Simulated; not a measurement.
## Energy of Mo along a strain of the cell

System: Mo (I4/mmm, 1 atom in the cell).
Method: DFT PBE, scalar-relativistic, plane waves, PAW, no spin polarisation.

The 5 runs differ only in the geometry, by a strain of the cell at fixed fractional positions. Against run 3, the strain is εxx = η and εyy = η. The structure derives from an entry of the Crystallography Open Database.

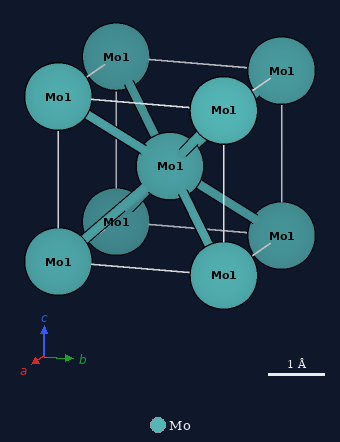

Figure 1. The structure of run 3 (ball-and-stick view of the cell 2 times as large as that of the calculation, set on its symmetry axes, seen slightly off an axis; atoms are numbered from 1 in the order of the input). An atom can appear more than once, as a periodic image.

### Input of run 3
```yaml
crystal:
  lattice:
    - [-1.571, 1.571, 1.52387]
    - [1.571, -1.571, 1.52387]
    - [1.571, 1.571, -1.52387]
  atoms:
    - { symbol: Mo, position: [0.0, 0.0, 0.0] }
basis:
  ecutwfc: 420
kpoints:
  mp_grid: { grid: [22, 22, 22] }
hamiltonian:
  xc: pbe
scf:
  occupations: { method: gaussian, width: 0.15 }
output:
  forces: true
  stress: true
  eigenvalues: true
```

Command:
```bash
dft run input.yaml --threads 1 --pin off --max-ram 2560MiB --backend cpu --events-out ev --progress --plain --runs-dir out
```

Run 2 differs from it as follows:
```diff
-    - [-1.571, 1.571, 1.52387]
-    - [1.571, -1.571, 1.52387]
-    - [1.571, 1.571, -1.52387]
+    - [-1.547435, 1.547435, 1.52387]
+    - [1.547435, -1.547435, 1.52387]
+    - [1.547435, 1.547435, -1.52387]
```

### Results, with one run withheld

```tsv
run	strain parameter η (%)	free energy per atom, from the lowest run given (meV)	pressure (GPa)
1	−3.0000	139.33	35.45
2	−1.5000	?	?
3	0.0000	15.32	13.97
4	1.5000	0.00	5.28
5	3.0000	11.32	−2.26
```

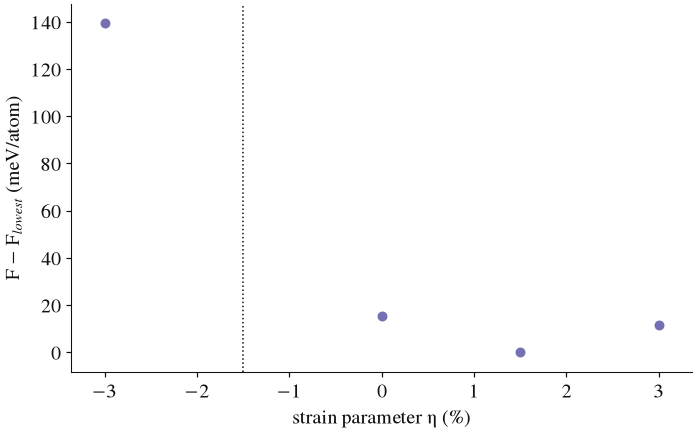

Figure 2. Free energy per atom of the runs given; the dotted line marks run 2.

What should run 2 give?

A quadratic polynomial in the coordinate, fitted to the 4 runs given, misses them by at most 0.98 meV per atom. With x = η − 0.3750, it reads F = 9.0116 − 16.304 x + 6.5993 x² (meV per atom). At run 2 it gives 62.78 meV per atom, and the run itself gives 60.56. The fit has its minimum at η = 1.6103 %.

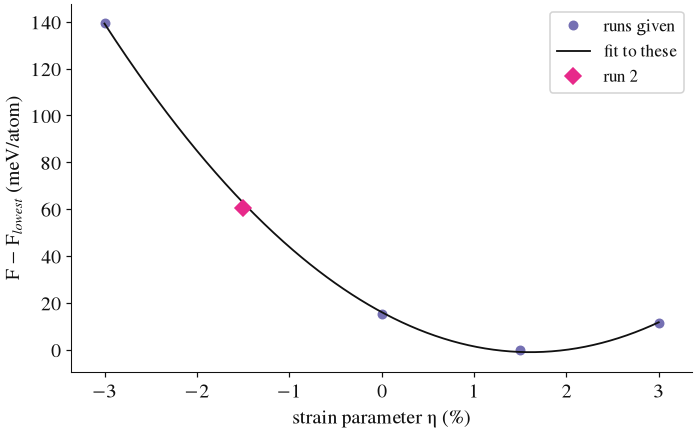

Figure 3. The fit and the withheld run.

### Output, shortened to warnings, some set-up lines, iterations and results (run 2)
```
Basis set: ecut = 420 eV, 313 PW (Γ), exchange–correlation on 36×36×36 points (8 copies of the dense FFT grid, shifted against one another)
Symmetry: 16 space group operations
k-points: 834 of 10648
Initial density: superposition of atomic densities (neutral atoms: chi_scale 0, normalization atom), corrected by the library's trained network
[...]
SCF iter   1: F=—  HF=-4955.938480 eV  |F-HF|=—  |Δ(HF+E_count)|=         —  Δρ=3.50e-3  dr2=6.19e-4  ethr=1.77e-3  ⟨swp⟩=5.0  Hψ=52164  notcnv=0
SCF iter   2: F=—  HF=-4955.938388 eV  |F-HF|=—  |Δ(HF+E_count)|=   9.23e-5  Δρ=1.71e-3  dr2=1.30e-4  ethr=4.42e-6  ⟨swp⟩=1.8  Hψ=17782  notcnv=0
SCF iter   3: F=—  HF=-4955.938398 eV  |F-HF|=—  |Δ(HF+E_count)|=   9.78e-6  Δρ=2.70e-4  dr2=8.36e-6  ethr=9.30e-7  ⟨swp⟩=2.0  Hψ=14957  notcnv=0
SCF iter   4: F=—  HF=-4955.938391 eV  |F-HF|=—  |Δ(HF+E_count)|=   6.93e-6  Δρ=5.42e-5  dr2=1.46e-7  ethr=5.97e-8  ⟨swp⟩=2.8  Hψ=14851  notcnv=0
SCF iter   5: F=-4955.938391 eV  HF=-4955.938391 eV  |F-HF|=2.47e-9  |Δ(HF+E_count)|=   2.33e-9  Δρ=1.07e-5  dr2=5.79e-9  ethr=1.04e-9  ⟨swp⟩=2.0  Hψ=14884  notcnv=0
SCF iter   6: F=-4955.938391 eV  HF=-4955.938391 eV  |F-HF|=2.17e-10  |Δ(HF+E_count)|=  5.38e-10  Δρ=3.17e-6  dr2=4.30e-10  ethr=4.13e-11  ⟨swp⟩=1.3  Hψ=28737  notcnv=0
SCF 1 converged in 6 iterations: F = -4955.938391 eV  dr2 = 4.30e-10
SCF converged after 6 iterations
Free energy (F): -4955.938391 eV
Harris-Foulkes:  -4955.938391 eV  (|F-HF|=2.17e-10)
Internal energy: -4955.931661 eV  (E = F + TS)
E sigma→0 (E₀):  -4955.935026 eV
Entropy (-TS):   -0.006730 eV (-6.730 meV/atom)
Fermi energy:    22.846003 eV
--- Per-component energies (eV) ---
  E_band       = -31.597992
  E_kinetic    = 444.389456
  E_local      = -734.507881  (includes V_loc(G=0)·N_el)
  E_nonlocal   = 143.147261
  E_hartree    = 245.234087
  E_xc         = -184.714576
  E_vxc        = -230.671273  (∫ρ·V_xc dr)
  E_paw        = -3201.599821  (= ΣΔE_a)
  E_vpaw       = -144.423340  (= ΣTr[D̂ρ^β])
  E_aug_tail   = 0.000045  (compensation charges beyond the density's cutoff)
  E_ewald      = -1667.880231
  E_smearing   = -0.006730  (= −TS)
  E_closure    = -0.000000  (closes the sum)
  Σ components = -4955.938391   (vs F -4955.938391, Δ=0.00e0)
--- Forces (eV/Å), atoms counted from 1 ---
  atom   1  Mo     0.00000000     0.00000000    -0.00000000
  max |Σ_I F_I| component: 4.93e-32 eV/Å
--- Stress (GPa, compression-positive) ---
       22.114277       0.000000       0.000000
        0.000000      22.114277       0.000000
        0.000000       0.000000      27.661476
  P = ⅓ Tr σ = 23.9633 GPa (239.633 kbar)
```

Timing: 5 timed runs behind this (PBE single point) needed 1.1 to 2.9 s of wall time each (median 2.8 s), on one thread of AMD EPYC 9R45 (Zen 5). The hosts were shared with other jobs. The program was a development build.
